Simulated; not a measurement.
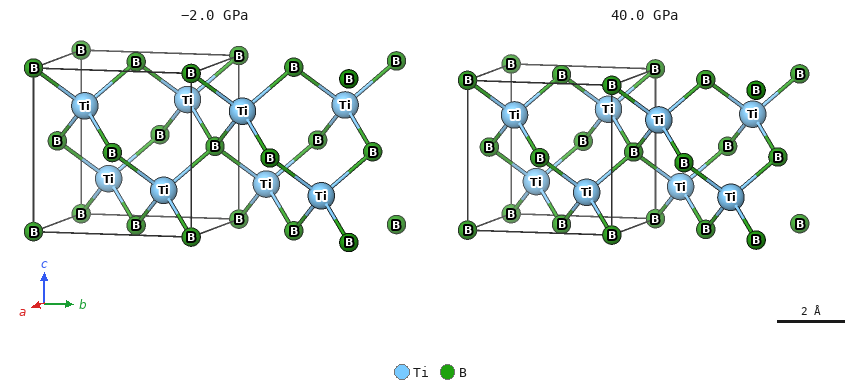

Solid TiB (set up in F-43m), relaxed (cell and atoms) at several target pressures. The picture shows the first and the last member. A ball-and-stick model of the conventional cell (4 times the calculation's cell), repeated 1 × 2 × 1 with one cell outlined, seen slightly off an axis. Lengths and directions refer to the drawn axes.

Computed with an electronic-structure code: DFT r2SCAN, scalar-relativistic, plane waves, PAW. Settings: plane-wave cutoff 500 eV; k-point mesh 14 × 14 × 14 at −2.0 to 10.0, 16 × 16 × 16 at 20.0 and 40.0 GPa; occupations gaussian; smearing width 0.1 eV; no spin polarisation; cell and atoms relaxed; force threshold 0.008 eV/Å.

| pressure (GPa) | volume (Å³/atom) | a (Å) |
| --- | --- | --- |
| −2.0 | 15.488 | 4.985 |
| 0.0 | 15.193 | 4.953 |
| 2.0 | 14.913 | 4.923 |
| 5.0 | 14.530 | 4.880 |
| 10.0 | ? | ? |
| 20.0 | 13.116 | 4.717 |
| 40.0 | 11.872 | 4.563 |

Q: Estimate the missing row from the others, and compare with the calculation.

A: Murnaghan's form V = V₀(1 + B′P/B₀)^(−1/B′), with V₀ = 15.193 Å³ from the row at zero pressure, fits the other rows with B₀ = 106 GPa and B′ = 3.27 (largest miss 0.011 Å³). At 10.0 GPa it gives 15.193 × (1 + 3.27 × 10.0/106)^(−1/3.27) = 13.994 Å³ per atom. The calculation gives 13.991 Å³/atom (a = 4.819 Å). The estimate is 0.003 Å³/atom too high. From the first member to the last: B–Ti 2.159 → 1.976 Å.

The whole series:

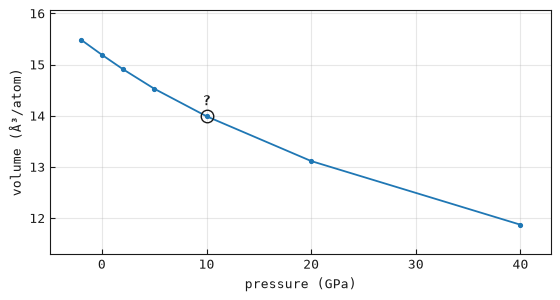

Whether another phase lies lower wasn't checked.

Timing: 7 of the runs behind this (inputs of 2 atoms) needed 15 to 37 s of wall time each (median 22 s), on one thread of AMD EPYC 7R43 (Zen 3) or Arm Neoverse V2. Of these: r2SCAN cell relaxation, 37 s. Launch command: `dft run input.yaml --threads 1 --pin off --max-ram 2560MiB --backend cpu --events-out ev --progress --plain --runs-dir out`. The hosts were shared, and the program was a development build.
